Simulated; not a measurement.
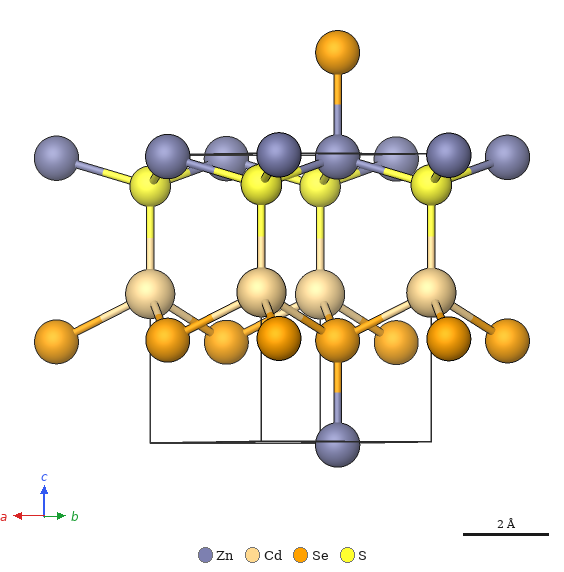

Crystalline ZnCdSeS (built on the database structure type), before the relaxation. A ball-and-stick model of the cell of the calculation, seen from a free direction.

Level of theory: DFT, r2SCAN, plane waves, PAW.

The input:
```yaml
crystal:
  lattice:
    - [4.0899323812, 0.0, 0.0]
    - [-2.0449661906, 3.5419853419, 0.0]
    - [0.0, 0.0, 6.8271462218]
  atoms:
    - { symbol: Zn, position: [0.3333333333, 0.6666666667, 0.9902496301] }
    - { symbol: Cd, position: [0.0, 0.0, 0.5175004466] }
    - { symbol: Se, position: [0.3333333333, 0.6666666667, 0.3528220123] }
    - { symbol: S, position: [0.0, 0.0, 0.8914279111] }
kpoints:
  mp_grid: { grid: [6, 6, 4] }
hamiltonian:
  xc: r2scan
scf:
  occupations: { method: fermi_dirac, width: 0.02 }
relax:
  f_tol: 0.005
  cell: {}
```

Launched with:
```bash
dft run input.yaml --threads 2 --pin off --max-ram 2211MiB --backend cpu --events-out ev --progress --plain --runs-dir out
```

What does the optimiser find from here?

Answer. The atom that moves furthest relative to the cell is Se3 (0.009 Å along −c). Largest moves by element: Se 0.009 Å, Cd 0.005 Å, S 0.003 Å, Zn 0.001 Å. Cell: a = b 4.090 → 4.043 Å (−1.1 %), c 6.827 → 6.773 Å (−0.8 %). Volume −3.1 %. Near-neighbour distances that change, for instance: Zn1–Se3 2.475 → 2.445 Å, Zn1–S4 2.456 → 2.428 Å, Cd2–S4 2.553 → 2.530 Å, Cd2–Se3 2.615 → 2.593 Å. The space group stays P3m1 (No. 156). The energy falls by 4.3 meV per atom in 4 accepted moves (6 points after the start). The largest force component goes from 0.053 to 0.0017 eV/Å. The pressure goes from −1.76 to −0.01 GPa. At 2 points the geometry stayed and the basis and grid were re-selected for the new cell (energy shift of 0.2 meV per atom at most each time).

After the run, drawn alike:

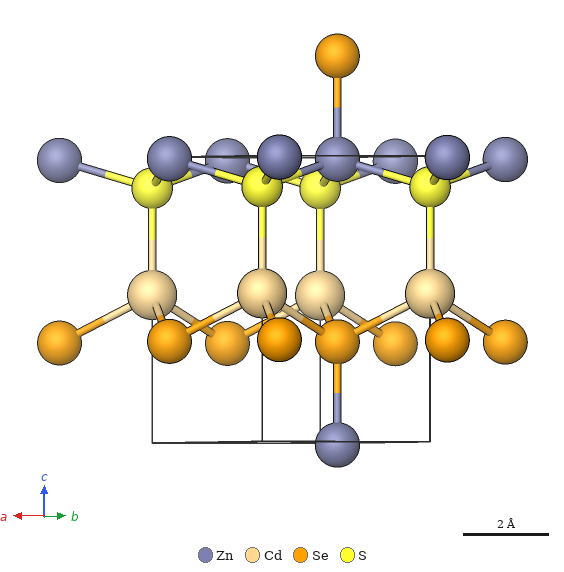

Time and hardware: the r2SCAN relaxation behind this (4 atoms in its input) took 60 s of wall time on 2 threads of Arm Neoverse V1, with a peak memory of 0.58 GiB. The host was shared with other jobs. The program was a development build.
